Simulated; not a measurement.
## HfN: 5 runs along one coordinate

System: HfN (I-4m2, 2 atoms in the cell).
Method: DFT LDA, scalar-relativistic, plane waves, PAW, no spin polarisation.

The 5 runs differ only in the geometry, by a strain of the cell at fixed fractional positions. Against run 3, the strain is εxx = η and εyy = η. The structure derives from a Materials Project entry.

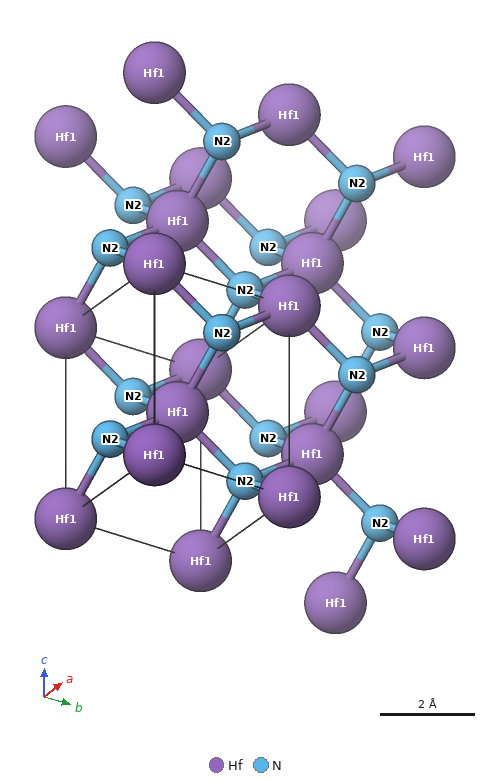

Figure 1. The structure of run 3 (ball-and-stick view of the cell 2 times as large as that of the calculation, set on its symmetry axes, repeated 1 × 2 × 2, seen at an oblique angle; atoms are numbered from 1 in the order of the input).

### Input of run 3
```yaml
crystal:
  lattice:
    - [0.0, 2.454822, 2.3320809]
    - [2.454822, 0.0, 2.3320809]
    - [2.454822, 2.454822, 0.0]
  atoms:
    - { symbol: Hf, position: [0.0, 0.0, 0.0] }
    - { symbol: "N", position: [0.75, 0.75, 0.75] }
basis:
  ecutwfc: 420
kpoints:
  mp_grid: { grid: [16, 16, 16] }
hamiltonian:
  xc: lda
scf:
  occupations: { method: gaussian, width: 0.15 }
output:
  forces: true
  stress: true
  eigenvalues: true
```

Command:
```bash
dft run input.yaml --threads 1 --pin off --max-ram 2560MiB --backend cpu --events-out ev --progress --plain --runs-dir out
```

Lattice vectors (Å) and fractional positions of run 3:
```
   0.000000    2.454822    2.332081
   2.454822    0.000000    2.332081
   2.454822    2.454822    0.000000
Hf  0.000000  0.000000  0.000000
N   0.750000  0.750000  0.750000
```

Run 2 differs from it as follows:
```diff
-    - [0.0, 2.454822, 2.3320809]
-    - [2.454822, 0.0, 2.3320809]
-    - [2.454822, 2.454822, 0.0]
+    - [0.0, 2.39345145, 2.3320809]
+    - [2.39345145, 0.0, 2.3320809]
+    - [2.39345145, 2.39345145, 0.0]
```

### Results, with one run withheld

| run | strain parameter η (%) | free energy per atom, from the lowest run given (meV) | pressure (GPa) |
| --- | --- | --- | --- |
| 1 | −5.0000 | 99.09 | 27.62 |
| 2 | −2.5000 | ? | ? |
| 3 | 0.0000 | 0.00 | 0.21 |
| 4 | 2.5000 | 34.82 | −9.60 |
| 5 | 5.0000 | 114.82 | −17.36 |

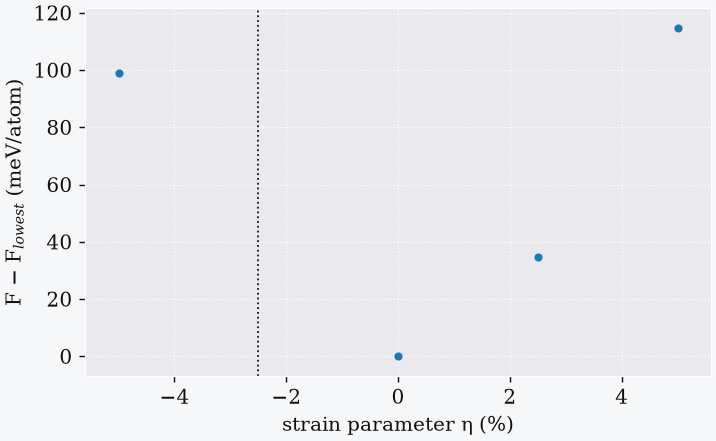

Figure 2. Free energy per atom of the runs given; the dotted line marks run 2.

Fit the runs given and predict run 2.

A quadratic polynomial in the coordinate, fitted to the 4 runs given, misses them by at most 2.41 meV per atom. With x = η − 0.6250, it reads F = 4.5165 + 6.966 x + 4.2179 x² (meV per atom). At run 2 it gives 23.94 meV per atom, and the run itself gives 18.43. The fit has its minimum at η = −0.2008 %.

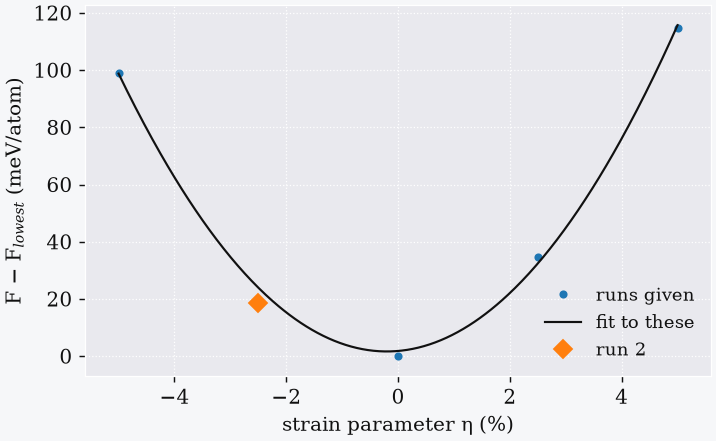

Figure 3. The fit and the withheld run.

### Output, shortened to warnings, some set-up lines, iterations and results (run 2)
```
Basis set: ecut = 420 eV, 531 PW (Γ)
Symmetry: 8 space group operations
k-points: 349 of 4096 (time reversal used)
Initial density: superposition of atomic densities (neutral atoms: chi_scale 0, normalization atom), corrected by the library's trained network
[...]
SCF iter   1: F=—  HF=-15853.845295 eV  |F-HF|=—  |Δ(HF+E_count)|=         —  Δρ=1.37e-2  dr2=5.21e-2  ethr=1.77e-3  ⟨swp⟩=4.8  Hψ=28189  notcnv=0
SCF iter   2: F=—  HF=-15853.833149 eV  |F-HF|=—  |Δ(HF+E_count)|=   1.21e-2  Δρ=4.19e-3  dr2=3.76e-3  ethr=1.68e-4  ⟨swp⟩=1.0  Hψ=9784  notcnv=0
SCF iter   3: F=—  HF=-15853.832597 eV  |F-HF|=—  |Δ(HF+E_count)|=   5.52e-4  Δρ=2.07e-3  dr2=1.02e-3  ethr=1.21e-5  ⟨swp⟩=2.0  Hψ=10227  notcnv=0
SCF iter   4: F=—  HF=-15853.832486 eV  |F-HF|=—  |Δ(HF+E_count)|=   1.10e-4  Δρ=9.73e-4  dr2=2.69e-4  ethr=3.30e-6  ⟨swp⟩=2.2  Hψ=11491  notcnv=0
SCF iter   5: F=—  HF=-15853.832417 eV  |F-HF|=—  |Δ(HF+E_count)|=   6.98e-5  Δρ=3.90e-4  dr2=3.91e-5  ethr=8.69e-7  ⟨swp⟩=2.0  Hψ=9634  notcnv=0
SCF iter   6: F=—  HF=-15853.832408 eV  |F-HF|=—  |Δ(HF+E_count)|=   8.46e-6  Δρ=6.01e-5  dr2=8.34e-7  ethr=1.26e-7  ⟨swp⟩=1.9  Hψ=8578  notcnv=0
SCF iter   7: F=—  HF=-15853.832408 eV  |F-HF|=—  |Δ(HF+E_count)|=   2.78e-7  Δρ=2.00e-5  dr2=8.11e-8  ethr=3.23e-10  ⟨swp⟩=6.7  Hψ=34193  notcnv=0
SCF iter   8: F=-15853.832408 eV  HF=-15853.832408 eV  |F-HF|=7.10e-9  |Δ(HF+E_count)|=   9.28e-8  Δρ=4.69e-6  dr2=3.37e-9  ethr=2.62e-10  ⟨swp⟩=5.2  Hψ=28035  notcnv=0
SCF 1 converged in 8 iterations: F = -15853.832408 eV  dr2 = 3.37e-9
SCF converged after 8 iterations
Free energy (F): -15853.832408 eV
Harris-Foulkes:  -15853.832408 eV  (|F-HF|=7.10e-9)
Internal energy: -15853.826154 eV  (E = F + TS)
E sigma→0 (E₀):  -15853.829281 eV
Entropy (-TS):   -0.006254 eV (-3.127 meV/atom)
Fermi energy:    19.571721 eV
--- Per-component energies (eV) ---
  E_band       = 63.026286
  E_kinetic    = 560.766164
  E_local      = -5392.372611  (includes V_loc(G=0)·N_el)
  E_nonlocal   = -1183.762770
  E_hartree    = 2516.565235
  E_xc         = -359.003021
  E_vxc        = -345.162743  (∫ρ·V_xc dr)
  E_paw        = -6805.943126  (= ΣΔE_a)
  E_vpaw       = 1390.430998  (= ΣTr[D̂ρ^β])
  E_aug_tail   = 0.000090  (compensation charges beyond the density's cutoff)
  E_ewald      = -5192.613402
  E_core_change = 2.537287  (= ΣΔE_core)
  E_smearing   = -0.006254  (= −TS)
  E_closure    = -0.000000  (closes the sum)
  Σ components = -15853.832408   (vs F -15853.832408, Δ=0.00e0)
--- Forces (eV/Å), atoms counted from 1 ---
  atom   1  Hf    -0.00000000     0.00000000     0.00000000
  atom   2  N      0.00000000     0.00000000     0.00000000
  max |Σ_I F_I| component: 5.55e-17 eV/Å
--- Stress (GPa, compression-positive) ---
       11.213782       0.000000      -0.000000
        0.000000      11.213782       0.000000
        0.000000       0.000000      14.981560
  P = ⅓ Tr σ = 12.4697 GPa (124.697 kbar)
```

Notes: Spin–orbit coupling is left out, which matters for Hf. The cell holds an odd number of electrons but the run has no spin polarisation.

Cost: 5 timed runs behind this (LDA single point; inputs of 2 atoms) needed 7.6 to 21 s of wall time each (median 20 s), on one thread of Intel Xeon at 2.7 GHz. The hosts were shared, and the program was a development build.
